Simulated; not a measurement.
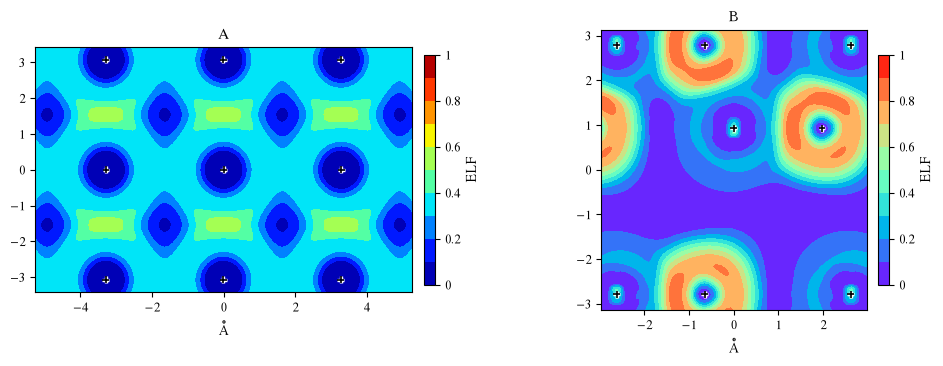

The ELF of 2 systems, each on a plane through atoms (crosses mark nuclei in the plane).

Level of theory: DFT PBE, scalar-relativistic, plane waves, PAW.

System 1: GaN, the (110) plane of the conventional cell. Space group P6₃mc; a cell that goes back to a database of computed crystals (as listed there, or changed since), not necessarily the ambient phase.

```
Ga N
1.0
     3.21837    0.00000    0.00000
    -1.60919    2.78719    0.00000
     0.00000    0.00000    5.24317
Ga N
2 2
Direct
  0.66667 0.33333 0.49913
  0.33333 0.66667 0.99913
  0.66667 0.33333 0.87587
  0.33333 0.66667 0.37587
```

System 2: Sn, the (001) plane of the calculation cell. Space group Cmmm; a structure from a database of computed crystals, not necessarily the ambient phase; changed on purpose from its base cell (all atoms moved at random, sigma 0.1 A a component, cell strained at random, sigma 0.03; relaxed back).

```
CELL_PARAMETERS angstrom
0.00102 0.00041 -3.28407
-0.00282 -6.15294 0.00013
-5.63097 0.01005 -0.00264
ATOMIC_POSITIONS crystal
Sn 0.37566 0.00008 0.50025
Sn 0.87513 0.50007 0.99977
Sn 0.37439 0.49997 0.50025
Sn 0.87482 0.99988 0.99974
```

**Match each panel to its system.**

Panel A is system 2, Sn: the plane holds Sn. Sn–Sn (3.08 Å): the ELF reaches about 0.55 near the midpoint. Panel B is system 1, GaN: the plane holds Ga and N. Ga–N (1.97 Å): the ELF peaks at about 0.85 in the valence shell of N, 0.7 Å from its nucleus, and is about 0.45 at the midpoint.

Cost: of two timed runs behind this (PBE cell relaxation; inputs of 4 atoms), the shorter took 63 s of wall time and the longer 4.3 min, on 1 to 2 threads of Arm Neoverse V1 or Arm Neoverse V2. Launch command of the longer: `dft run input.yaml --threads 2 --pin off --max-ram 5120MiB --backend cpu --events-out ev --progress --plain --runs-dir out`. The hosts were shared, and the program was a development build.
